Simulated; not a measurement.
```cif
data_structure
_symmetry_space_group_name_H-M 'P 1'
_symmetry_Int_Tables_number 1
_cell_length_a 2.8953
_cell_length_b 3.8477
_cell_length_c 5.8383
_cell_angle_alpha 90.000
_cell_angle_beta 90.000
_cell_angle_gamma 90.000
_cell_volume 65.04
loop_
_atom_site_label
_atom_site_type_symbol
_atom_site_fract_x
_atom_site_fract_y
_atom_site_fract_z
_atom_site_occupancy
Mn1 Mn 0.00000 0.00000 0.66538 1
Mn2 Mn 0.50000 0.50000 0.33462 1
O1 O 0.00000 0.50000 0.14427 1
O2 O 0.50000 0.00000 0.85573 1
O3 O 0.00000 0.50000 0.58090 1
O4 O 0.50000 0.00000 0.41910 1
```

Space group Pmmn; Hubbard U of 3.9 eV on Mn d only; spin-polarised.

All numbers below come from DFT PBE+U+D3(BJ), scalar-relativistic, plane waves, PAW.

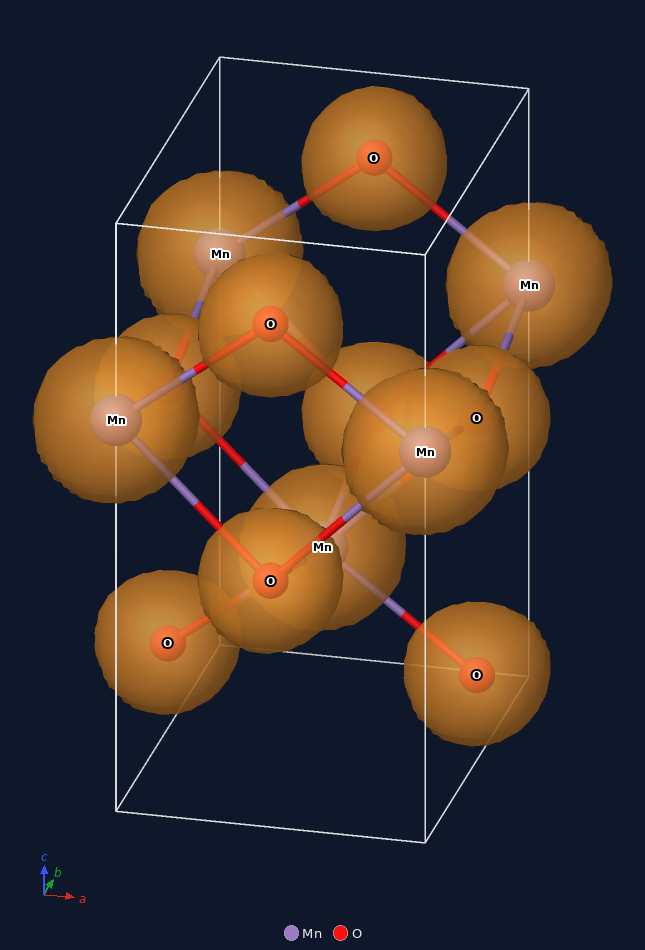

MnO2. Isosurface of the valence electron density at 1.5 e/Å³ (orange), seen at an oblique angle. Sticks mark near contacts.

The density is the valence pseudo-density of a PAW calculation; it isn't the true density close to the nuclei.

**Which contacts does the surface bridge?**

At this value the density breaks into separate islands; it holds about 70 % of the electrons treated as valence (semicore included). It bridges none of the near contacts. It is pinched off along the shortest Mn–O (1.83 Å), Mn–O (1.99 Å) and Mn–O (2.04 Å) contacts. On the grid the lowest density along these lines, outside the cores, is 1 e/Å³ (Mn–O, 1.83 Å), 0.63 e/Å³ (Mn–O, 1.99 Å) and 0.56 e/Å³ (Mn–O, 2.04 Å).

**Which magnetic arrangement did the calculation end in?**

Parallel moments (a ferromagnetic arrangement) in this solution; site moments Mn: +2.8 μB (×2) in one cell of 6 atoms, with smaller moments on O (up to −0.19 μB).

The PBE+U+D3(BJ) cell relaxation behind this (6 atoms in its input) took 96 s on 2 threads of Arm Neoverse V2, with a peak memory of 0.85 GiB. The command was `dft run input.yaml --threads 2 --pin off --max-ram 5120MiB --backend cpu --events-out ev --progress --plain --runs-dir out`. The host was shared with other jobs. The program was a development build.
